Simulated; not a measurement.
Cell and atoms:

```yaml
crystal:
  lattice:
    - [3.18558, 0.00000, 0.00000]
    - [-1.59279, 2.75880, 0.00000]
    - [0.00000, 0.00000, 43.53137]
  atoms:
    - { symbol: Mo, position: [0.66667, 0.33333, 0.41668] }
    - { symbol: Mo, position: [0.33333, 0.66667, 0.58333] }
    - { symbol: S, position: [0.66667, 0.33333, 0.54745] }
    - { symbol: S, position: [0.33333, 0.66667, 0.38078] }
    - { symbol: S, position: [0.66667, 0.33333, 0.61922] }
    - { symbol: S, position: [0.33333, 0.66667, 0.45255] }
    - { symbol: Mo, position: [0.33333, 0.66667, 0.75001] }
    - { symbol: Mo, position: [0.00000, 0.00000, 0.91666] }
    - { symbol: S, position: [0.33333, 0.66667, 0.88078] }
    - { symbol: S, position: [0.00000, 0.00000, 0.71411] }
    - { symbol: S, position: [0.33333, 0.66667, 0.95255] }
    - { symbol: S, position: [0.00000, 0.00000, 0.78589] }
    - { symbol: Mo, position: [0.00000, 0.00000, 0.08334] }
    - { symbol: Mo, position: [0.66667, 0.33333, 0.24999] }
    - { symbol: S, position: [0.00000, 0.00000, 0.21411] }
    - { symbol: S, position: [0.66667, 0.33333, 0.04745] }
    - { symbol: S, position: [0.00000, 0.00000, 0.28589] }
    - { symbol: S, position: [0.66667, 0.33333, 0.11922] }
```

Question: Give a crystallographic description of this input.

Answer: The stoichiometry is MoS$_{2}$. The symmetry is that of R-3m (No. 166), on a rhombohedral (trigonal R) lattice. In the cell are 6 Mo, 12 S, which makes 6 formula units. The polyhedra are MoS6 trigonal prisms; they share edges. About every Mo there are six S in a trigonal prismatic arrangement at 2.41 Å. The coordination shell of S holds three Mo in a trigonal pyramidal arrangement at 2.41 Å. Some metal-metal contacts may not be counted. The contacts within bonding distance build MoS2 layers parallel to (001).

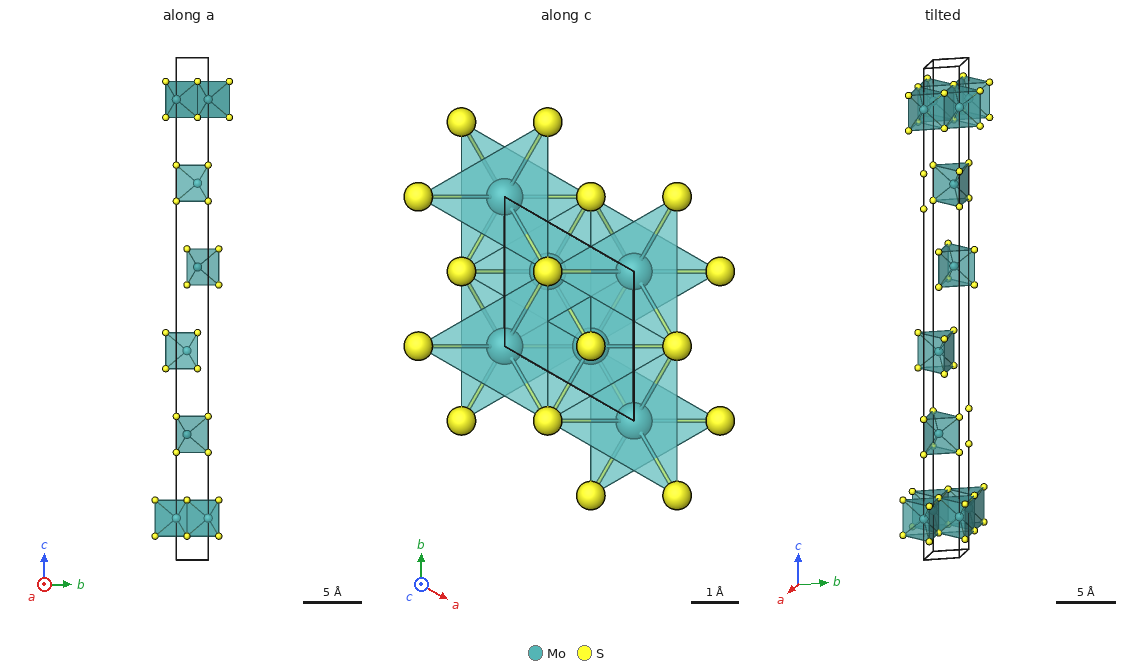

Shown here is a polyhedral view of the crystal, taken along the a axis, along the c axis and slightly off an axis. The outline marks the conventional unit cell. Some atoms of the next cells are drawn as well.

Its origin is a structure as deposited in the Crystallography Open Database. The cell was then strained or its atoms displaced on purpose. A calculation with the program used it as input.

Time and hardware: a run of the PBE single point behind this (6 atoms in its input) took 3.7 s (wall time) on 2 threads of virtual AMD Turin (Zen 5), with a peak memory of 0.54 GiB. Command: `dft run input.yaml --threads 2 --pin off --max-ram 5120MiB --backend cpu --events-out ev --progress --plain --runs-dir out`. The host was shared with other jobs. The program was a development build.
